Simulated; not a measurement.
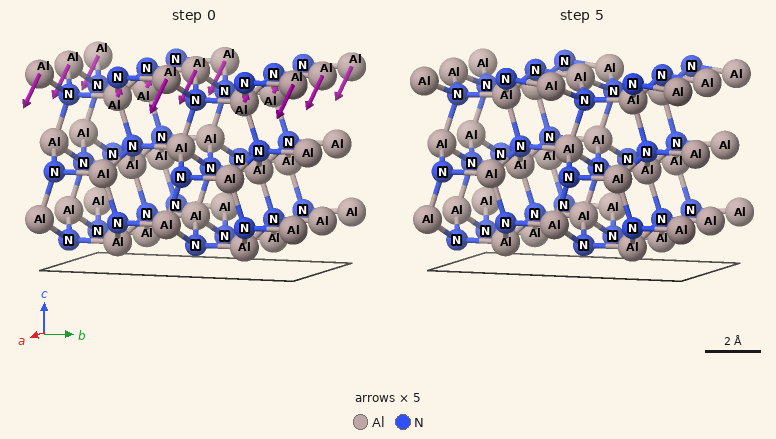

The structure of a slab of composition AlN (cut from the P6_3mc phase) before (left) and after (right) a constrained relaxation, at one scale. The purple arrows give the displacements, magnified 5 times.

The picture is a ball-and-stick view of the cell of the calculation, outlined in the plane, without the vacuum (origin shifted), seen slightly off an axis.

Case: clean slab, lower planes held. The slab is the (1 0 0) face of AlN. 24 atoms are held fixed.

Method: DFT PBE+D3(BJ), scalar-relativistic, plane waves, PAW. Set-up: plane-wave cutoff 420 eV; k-point mesh 3 × 2 × 1; occupations gaussian; smearing width 0.05 eV; no spin polarisation; dipole correction; atoms relaxed in a fixed cell; force threshold 0.03 eV/Å; at most 70 steps.

**What changed between the two?**

The largest moves, 0.29 Å, are those of Al atoms. By element the largest moves are Al 0.29 Å, N 0.05 Å. The cell doesn't change. Among the contacts that change: Al–N 1.901 → 1.770 Å, Al–N 1.889 → 1.969 Å, Al–N 1.889 → 1.834 Å, Al–N 1.889 → 1.870 Å. Bond angles that change, for instance: Al–N–Al 110.8° → 101.3°, N–Al–N 108.1° → 116.4°, N–Al–N 110.8° → 116.0°. Over 5 geometry steps the energy falls by 1.939 eV per cell of the calculation. The largest force component left free by the constraints goes from 1.9 to 0.0033 eV/Å. The run took 3.2 min on 4 threads of Arm Neoverse V2, on a shared host, peak memory 3 GiB.
